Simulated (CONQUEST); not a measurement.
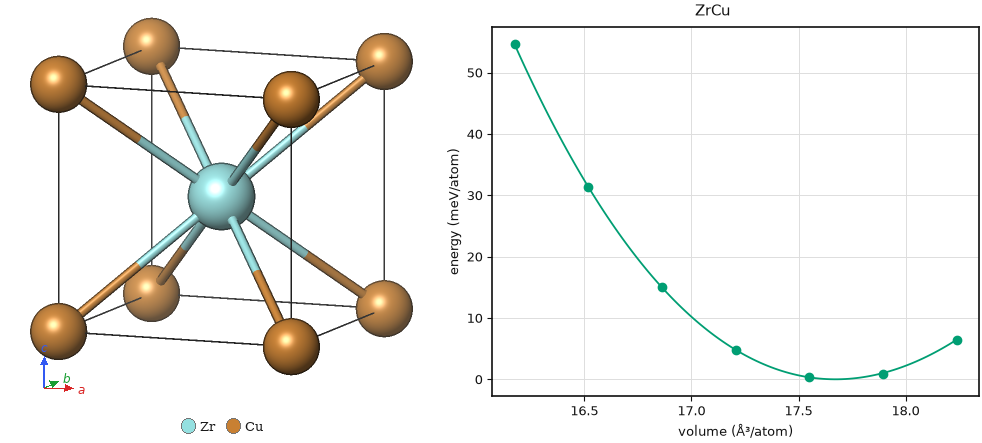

The figure shows the energy against volume for ZrCu, space group Pm-3m (No. 221). The conventional cell is drawn beside the plot.

The given structure:
```yaml
crystal:
  lattice:
    - [3.25266, 0.00000, 0.00000]
    - [0.00000, 3.25266, 0.00000]
    - [0.00000, 0.00000, 3.25266]
  atoms:
    - { symbol: Zr, position: [0.50000, 0.50000, 0.50000] }
    - { symbol: Cu, position: [0.00000, 0.00000, 0.00000] }
```

Method: DFT in numerical atomic orbitals with pseudopotentials, no spin polarisation; energies at scaled volumes of the given cell, shape and fractions fixed, counted from the fit's minimum, third-order Birch-Murnaghan fit (CONQUEST 1.3). Level: PBE.

k mesh 8×8×8; occupations Fermi–Dirac; smearing width 0.05 eV; potentials PseudoDojo NC PBE; program settings basis DZP, grid points 36,36,36.

This calculation gives: equilibrium volume 17.67 Å³/atom and bulk modulus 120 GPa.

Now Zr is replaced by Pd on all its sites, which gives CuPd in the same structure. What happens?

The equilibrium volume falls from 17.67 to 13.81 Å³/atom (−22 %) and the bulk modulus rises from 120 to 147 GPa (+23 %).

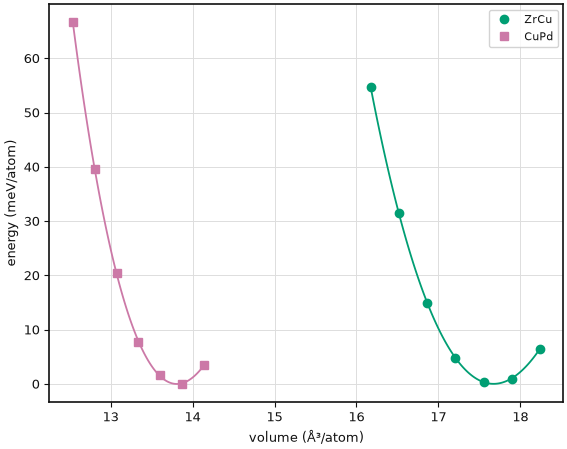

The two results together.

V0 and the bulk modulus come from third-order Birch–Murnaghan fits.

Run times: of two timed runs behind this (PBE equation of state), the shorter took 8.9 min of wall time and the longer 25 min, on one thread of AMD EPYC 9B45 (Zen 5) or Intel Xeon Platinum 8259CL (Skylake/Cascade Lake). The hosts were shared with other jobs, which can slow a run.
